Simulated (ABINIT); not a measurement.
Run report: Si, elastic calculation (part 2 of 2)

The same run, continued: Si (P6/mmm, 1 atom in the cell); Kohn-Sham DFT of a periodic cell, LDA, PseudoDojo NC SR LDA v0.4.1 standard, no spin polarisation (ABINIT 10.8.3); cutoff 435.38 eV, 10×10×8 k-mesh, fermi-dirac of 0.05 eV. The structure derives from a Materials Project entry. The settings are looser than a standard set-up, so the numbers are not reference values.

Geometry of the input (Å; fractional positions):
```
2.5998  0.0000  0.0000
-1.2999  2.2515  0.0000
0.0000  0.0000  2.4647
Si 0.0000  0.0000  0.0000
```

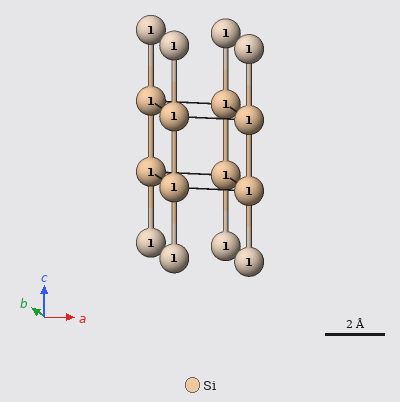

Fig. 1: The structure (ball-and-stick view of the cell of the calculation, seen slightly off an axis; neighbours outside the cell are drawn fainter; atoms are numbered from 1 in the order of the input).

## The program's output, continued
```
 symkchk : k-point set has full space-group symmetry.

 ==>  initialize data related to q vector <==

 The list of irreducible perturbations for this q vector is:
    1)    idir= 1    ipert=   1
    2)    idir= 3    ipert=   1
    3)    idir= 1    ipert=   4
    4)    idir= 2    ipert=   4
    5)    idir= 3    ipert=   4
    6)    idir= 1    ipert=   5
    7)    idir= 2    ipert=   5
    8)    idir= 3    ipert=   5

================================================================================

 The perturbation idir=   2  ipert=   1 is
 symmetric of a previously calculated perturbation.
 So, its SCF calculation is not needed.

--------------------------------------------------------------------------------
 Perturbation wavevector (in red.coord.)   0.000000  0.000000  0.000000
 Perturbation : displacement of atom   1   along direction   1
 Found     4 symmetries that leave the perturbation invariant.
 symkpt : the number of k-points, thanks to the symmetries,
 is reduced to   124 .

--------------------------------------------------------------------------------

--------------------------------------------------------------------------------

 dfpt_looppert : total number of electrons, from k and k+q
  fully or partially occupied states are    4.000000E+00 and    4.000000E+00.
 Initialisation of the first-order wave-functions :
  ireadwf=   0

--- !BeginCycle
iteration_state: {dtset: 2, }
solver: {iscf: 7, nstep: 80, nline: 4, wfoptalg: 0, }
tolerances: {tolvrs: 1.00E-08, }
...

     iter   2DEtotal(Ha)        deltaE(Ha) residm    vres2
-ETOT  1  3.55132620156029E-03 -2.701E+01 1.403E+00 1.907E+00
 ETOT  2  9.13142453073945E-06 -3.542E-03 2.869E-02 1.106E-02
 ETOT  3 -2.72123322542228E-07 -9.404E-06 1.077E-04 8.436E-05
 ETOT  4 -3.55322277822978E-07 -8.320E-08 5.062E-06 3.138E-07
 ETOT  5 -3.55553150921395E-07 -2.309E-10 2.814E-08 1.330E-10

 At SCF step    5       vres2   =  1.33E-10 < tolvrs=  1.00E-08 =>converged.
================================================================================

 ----iterations are completed or convergence reached----

 Mean square residual over all n,k,spin=   10.219E-11; max=  28.141E-09

 2DEtotal=   -0.3555531545E-06 Ha. Also 2DEtotal=   -0.967509421737E-05 eV
    (2DErelax=   -2.7017673524E+01 Ha. 2DEnonrelax=    2.7017673168E+01 Ha)
    (  non-var. 2DEtotal :   -8.3680427165E-07 Ha)

--------------------------------------------------------------------------------
 Perturbation wavevector (in red.coord.)   0.000000  0.000000  0.000000
 Perturbation : displacement of atom   1   along direction   3
 Found    12 symmetries that leave the perturbation invariant.
 symkpt : the number of k-points, thanks to the symmetries,
 is reduced to    56 .

--------------------------------------------------------------------------------

--------------------------------------------------------------------------------

 dfpt_looppert : total number of electrons, from k and k+q
  fully or partially occupied states are    4.000000E+00 and    4.000000E+00.
 Initialisation of the first-order wave-functions :
  ireadwf=   0

--- !BeginCycle
iteration_state: {dtset: 2, }
solver: {iscf: 7, nstep: 80, nline: 4, wfoptalg: 0, }
tolerances: {tolvrs: 1.00E-08, }
...

     iter   2DEtotal(Ha)        deltaE(Ha) residm    vres2
-ETOT  1  1.14596164934624E-02 -2.745E+01 9.536E-01 7.712E+00
 ETOT  2  2.81285893115601E-05 -1.143E-02 3.408E-02 2.858E-02
 ETOT  3  4.98691112849059E-07 -2.763E-05 1.069E-04 3.401E-04
 ETOT  4  2.14548916854795E-07 -2.841E-07 1.223E-05 7.340E-07
 ETOT  5  2.14044630464372E-07 -5.043E-10 4.999E-08 7.244E-10

 At SCF step    5       vres2   =  7.24E-10 < tolvrs=  1.00E-08 =>converged.
================================================================================

 ----iterations are completed or convergence reached----

 Mean square residual over all n,k,spin=   12.089E-11; max=  49.993E-09

 2DEtotal=    0.2140446305E-06 Ha. Also 2DEtotal=    0.582445111344E-05 eV
    (2DErelax=   -2.7457382135E+01 Ha. 2DEnonrelax=    2.7457382349E+01 Ha)
    (  non-var. 2DEtotal :   -1.7982244267E-06 Ha)

--------------------------------------------------------------------------------
 Perturbation wavevector (in red.coord.)   0.000000  0.000000  0.000000
 Found     8 symmetries that leave the perturbation invariant.
 symkpt : the number of k-points, thanks to the symmetries,
 is reduced to   124 .

--------------------------------------------------------------------------------

--------------------------------------------------------------------------------

 dfpt_looppert : total number of electrons, from k and k+q
  fully or partially occupied states are    4.000000E+00 and    4.000000E+00.
 Initialisation of the first-order wave-functions :
  ireadwf=   0

--- !BeginCycle
iteration_state: {dtset: 2, }
solver: {iscf: 7, nstep: 80, nline: 4, wfoptalg: 0, }
tolerances: {tolvrs: 1.00E-08, }
...

     iter   2DEtotal(Ha)        deltaE(Ha) residm    vres2
-ETOT  1  0.54316143035872     -3.933E+00 1.796E+03 1.450E+02
 ETOT  2  0.36337205084692     -1.798E-01 6.587E-02 8.090E-01
 ETOT  3  0.36274006179705     -6.320E-04 5.079E-03 1.221E-02
 ETOT  4  0.36273054391212     -9.518E-06 1.578E-05 3.408E-05
 ETOT  5  0.36273052218307     -2.173E-08 4.799E-07 2.245E-07
 ETOT  6  0.36273052203349     -1.496E-10 3.705E-08 5.029E-10

 At SCF step    6       vres2   =  5.03E-10 < tolvrs=  1.00E-08 =>converged.
================================================================================

 ----iterations are completed or convergence reached----

 Mean square residual over all n,k,spin=   67.554E-12; max=  37.048E-09

 2DEtotal=    0.3627305220E+00 Ha. Also 2DEtotal=    0.987040033826E+01 eV
    (2DErelax=   -4.1130660224E+00 Ha. 2DEnonrelax=    4.4757965444E+00 Ha)
    (  non-var. 2DEtotal :    3.6273030505E-01 Ha)

--------------------------------------------------------------------------------
 Perturbation wavevector (in red.coord.)   0.000000  0.000000  0.000000
 Found     8 symmetries that leave the perturbation invariant.
 symkpt : the number of k-points, thanks to the symmetries,
 is reduced to   124 .

--------------------------------------------------------------------------------

--------------------------------------------------------------------------------

 dfpt_looppert : total number of electrons, from k and k+q
  fully or partially occupied states are    4.000000E+00 and    4.000000E+00.
 Initialisation of the first-order wave-functions :
  ireadwf=   0

--- !BeginCycle
iteration_state: {dtset: 2, }
solver: {iscf: 7, nstep: 80, nline: 4, wfoptalg: 0, }
tolerances: {tolvrs: 1.00E-08, }
...

     iter   2DEtotal(Ha)        deltaE(Ha) residm    vres2
-ETOT  1  0.54333800573633     -3.932E+00 4.315E+02 1.450E+02
 ETOT  2  0.36337282498061     -1.800E-01 4.331E-01 8.094E-01
 ETOT  3  0.36273986042206     -6.330E-04 3.987E-03 1.224E-02
 ETOT  4  0.36273033626808     -9.524E-06 8.277E-05 3.414E-05
 ETOT  5  0.36273031446529     -2.180E-08 8.224E-06 2.250E-07
 ETOT  6  0.36273031431458     -1.507E-10 3.868E-07 5.051E-10

 At SCF step    6       vres2   =  5.05E-10 < tolvrs=  1.00E-08 =>converged.
================================================================================

 ----iterations are completed or convergence reached----

 Mean square residual over all n,k,spin=   44.804E-11; max=  38.678E-08

 2DEtotal=    0.3627303143E+00 Ha. Also 2DEtotal=    0.987039468594E+01 eV
    (2DErelax=   -4.1130664865E+00 Ha. 2DEnonrelax=    4.4757968009E+00 Ha)
    (  non-var. 2DEtotal :    3.6273008680E-01 Ha)

--------------------------------------------------------------------------------
 Perturbation wavevector (in red.coord.)   0.000000  0.000000  0.000000
 Found    24 symmetries that leave the perturbation invariant.
 symkpt : the number of k-points, thanks to the symmetries,
 is reduced to    56 .

--------------------------------------------------------------------------------

--------------------------------------------------------------------------------

 dfpt_looppert : total number of electrons, from k and k+q
  fully or partially occupied states are    4.000000E+00 and    4.000000E+00.
 Initialisation of the first-order wave-functions :
  ireadwf=   0

--- !BeginCycle
iteration_state: {dtset: 2, }
solver: {iscf: 7, nstep: 80, nline: 4, wfoptalg: 0, }
tolerances: {tolvrs: 1.00E-08, }
...

     iter   2DEtotal(Ha)        deltaE(Ha) residm    vres2
-ETOT  1   1.5435709820942     -4.012E+00 1.067E+03 3.275E+02
 ETOT  2   1.1827855120448     -3.608E-01 5.563E+00 2.508E+00
 ETOT  3   1.1808224376130     -1.963E-03 7.883E-04 4.707E-02
 ETOT  4   1.1807859218964     -3.652E-05 1.247E-05 8.026E-05
 ETOT  5   1.1807858771053     -4.479E-08 3.503E-07 3.553E-07
 ETOT  6   1.1807858768679     -2.374E-10 2.632E-08 5.148E-10

 At SCF step    6       vres2   =  5.15E-10 < tolvrs=  1.00E-08 =>converged.
================================================================================

 ----iterations are completed or convergence reached----

 Mean square residual over all n,k,spin=   60.530E-12; max=  26.318E-09

 2DEtotal=    0.1180785877E+01 Ha. Also 2DEtotal=    0.321308205693E+02 eV
    (2DErelax=   -4.3752753185E+00 Ha. 2DEnonrelax=    5.5560611954E+00 Ha)
    (  non-var. 2DEtotal :    1.1807858822E+00 Ha)

--------------------------------------------------------------------------------
 Perturbation wavevector (in red.coord.)   0.000000  0.000000  0.000000
 Found     4 symmetries that leave the perturbation invariant.
 symkpt : the number of k-points, thanks to the symmetries,
 is reduced to   220 .

--------------------------------------------------------------------------------

--------------------------------------------------------------------------------

 dfpt_looppert : total number of electrons, from k and k+q
  fully or partially occupied states are    4.000000E+00 and    4.000000E+00.
 Initialisation of the first-order wave-functions :
  ireadwf=   0

--- !BeginCycle
iteration_state: {dtset: 2, }
solver: {iscf: 7, nstep: 80, nline: 4, wfoptalg: 0, }
tolerances: {tolvrs: 1.00E-08, }
...

     iter   2DEtotal(Ha)        deltaE(Ha) residm    vres2
-ETOT  1  0.25995144070971     -8.940E-01 9.709E+01 2.439E-01
 ETOT  2  0.25974244480641     -2.090E-04 1.202E+00 3.950E-03
 ETOT  3  0.25974038241253     -2.062E-06 6.522E-03 4.630E-06
 ETOT  4  0.25974037643255     -5.980E-09 4.897E-05 5.425E-09

 At SCF step    4       vres2   =  5.42E-09 < tolvrs=  1.00E-08 =>converged.
================================================================================

 ----iterations are completed or convergence reached----

 Mean square residual over all n,k,spin=   76.753E-09; max=  48.971E-06

 2DEtotal=    0.2597403764E+00 Ha. Also 2DEtotal=    0.706789570678E+01 eV
    (2DErelax=   -8.9423147167E-01 Ha. 2DEnonrelax=    1.1539718481E+00 Ha)
    (  non-var. 2DEtotal :    2.5974045782E-01 Ha)

--------------------------------------------------------------------------------
 Perturbation wavevector (in red.coord.)   0.000000  0.000000  0.000000
 Found     4 symmetries that leave the perturbation invariant.
 symkpt : the number of k-points, thanks to the symmetries,
 is reduced to   220 .

--------------------------------------------------------------------------------

--------------------------------------------------------------------------------

 dfpt_looppert : total number of electrons, from k and k+q
  fully or partially occupied states are    4.000000E+00 and    4.000000E+00.
 Initialisation of the first-order wave-functions :
  ireadwf=   0

--- !BeginCycle
iteration_state: {dtset: 2, }
solver: {iscf: 7, nstep: 80, nline: 4, wfoptalg: 0, }
tolerances: {tolvrs: 1.00E-08, }
...

     iter   2DEtotal(Ha)        deltaE(Ha) residm    vres2
-ETOT  1  0.25995040889916     -8.940E-01 1.864E+02 2.436E-01
 ETOT  2  0.25974248812559     -2.079E-04 1.491E+00 3.984E-03
 ETOT  3  0.25974041072068     -2.077E-06 2.037E-02 4.590E-06
 ETOT  4  0.25974040475973     -5.961E-09 8.467E-05 6.011E-09

 At SCF step    4       vres2   =  6.01E-09 < tolvrs=  1.00E-08 =>converged.
================================================================================

 ----iterations are completed or convergence reached----

 Mean square residual over all n,k,spin=   11.261E-08; max=  84.666E-06

 2DEtotal=    0.2597404048E+00 Ha. Also 2DEtotal=    0.706789647760E+01 eV
    (2DErelax=   -8.9423136018E-01 Ha. 2DEnonrelax=    1.1539717649E+00 Ha)
    (  non-var. 2DEtotal :    2.5974050581E-01 Ha)

--------------------------------------------------------------------------------
 Perturbation wavevector (in red.coord.)   0.000000  0.000000  0.000000
 Found     4 symmetries that leave the perturbation invariant.
 symkpt : the number of k-points, thanks to the symmetries,
 is reduced to   208 .

--------------------------------------------------------------------------------

--------------------------------------------------------------------------------

 dfpt_looppert : total number of electrons, from k and k+q
  fully or partially occupied states are    4.000000E+00 and    4.000000E+00.
 Initialisation of the first-order wave-functions :
  ireadwf=   0

--- !BeginCycle
iteration_state: {dtset: 2, }
solver: {iscf: 7, nstep: 80, nline: 4, wfoptalg: 0, }
tolerances: {tolvrs: 1.00E-08, }
...

     iter   2DEtotal(Ha)        deltaE(Ha) residm    vres2
-ETOT  1 -0.15061986935393     -2.221E+00 5.093E+02 4.634E+01
 ETOT  2 -0.21651602988108     -6.590E-02 5.359E-01 1.654E-01
 ETOT  3 -0.21668612252905     -1.701E-04 3.228E-03 1.487E-03
 ETOT  4 -0.21668708269104     -9.602E-07 3.645E-05 1.241E-06
 ETOT  5 -0.21668708355271     -8.617E-10 2.674E-06 2.265E-09

 At SCF step    5       vres2   =  2.27E-09 < tolvrs=  1.00E-08 =>converged.
================================================================================

 ----iterations are completed or convergence reached----

 Mean square residual over all n,k,spin=   35.604E-10; max=  26.743E-07

 2DEtotal=   -0.2166870836E+00 Ha. Also 2DEtotal=   -0.589635592507E+01 eV
    (2DErelax=   -2.2874628028E+00 Ha. 2DEnonrelax=    2.0707757192E+00 Ha)
    (  non-var. 2DEtotal :   -2.1668635463E-01 Ha)

================================================================================

 ---- first-order wavefunction calculations are completed ----

 ==> Compute Derivative Database <==

  Dynamical matrix, in cartesian coordinates,
   if specified in the inputs, asr has been imposed
     j1       j2             matrix element
  dir pert dir pert     real part    imaginary part

  Rigid-atom elastic tensor , in cartesian coordinates,
     j1       j2             matrix element
  dir pert dir pert     real part    imaginary part

   1    4   1    4         0.0037256776         0.0000000000
   1    4   2    4         0.0081769570         0.0000000000
   1    4   3    4         0.0001058503         0.0000000000

   2    4   1    4         0.0081769570         0.0000000000
   2    4   2    4         0.0037256754         0.0000000000
   2    4   3    4         0.0001058512         0.0000000000

   3    4   1    4         0.0001058435         0.0000000000
   3    4   2    4         0.0001058430         0.0000000000
   3    4   3    4         0.0121280948         0.0000000000

   1    5   1    5         0.0026678477         0.0000000000

   2    5   2    5         0.0026678482         0.0000000000

   3    5   3    5        -0.0022256301         0.0000000000

  Internal strain coupling parameters, in cartesian coordinates,
   zero average net force deriv. has been imposed
     j1       j2             matrix element
  dir pert dir pert     real part    imaginary part

  Phonon wavevector (reduced coordinates) :  0.00000  0.00000  0.00000
 Phonon energies in Hartree :
   0.000000E+00  0.000000E+00  0.000000E+00
 Phonon frequencies in cm-1    :
   0.000000E+00  0.000000E+00  0.000000E+00

== END DATASET(S) ==============================================================
================================================================================

 -outvars: echo values of variables after computation  --------
            acell      1.8897261259E+00  1.8897261259E+00  1.8897261259E+00 Bohr
           etotal1    -4.2544502088E+00
           etotal2    -2.1668708355E-01
            fcart1    -0.0000000000E+00 -0.0000000000E+00 -0.0000000000E+00
            fcart2     0.0000000000E+00  0.0000000000E+00  0.0000000000E+00
            rprim      2.5998423300E+00  0.0000000000E+00  0.0000000000E+00
                      -1.2999211600E+00  2.2515295000E+00  0.0000000000E+00
                       0.0000000000E+00  0.0000000000E+00  2.4646616900E+00
           strten1    -1.1176710554E-04 -1.1176709686E-04  1.1844392606E-04
                       0.0000000000E+00  0.0000000000E+00 -6.0024246638E-12
           strten2     0.0000000000E+00  0.0000000000E+00  0.0000000000E+00
                       0.0000000000E+00  0.0000000000E+00  0.0000000000E+00
 Calculation completed.
```

Time and hardware: a run of the LDA elastic-constant calculation behind this took 13 s of wall time on 4 MPI ranks of Arm Neoverse V1. The host was shared with other jobs, which can slow a run.
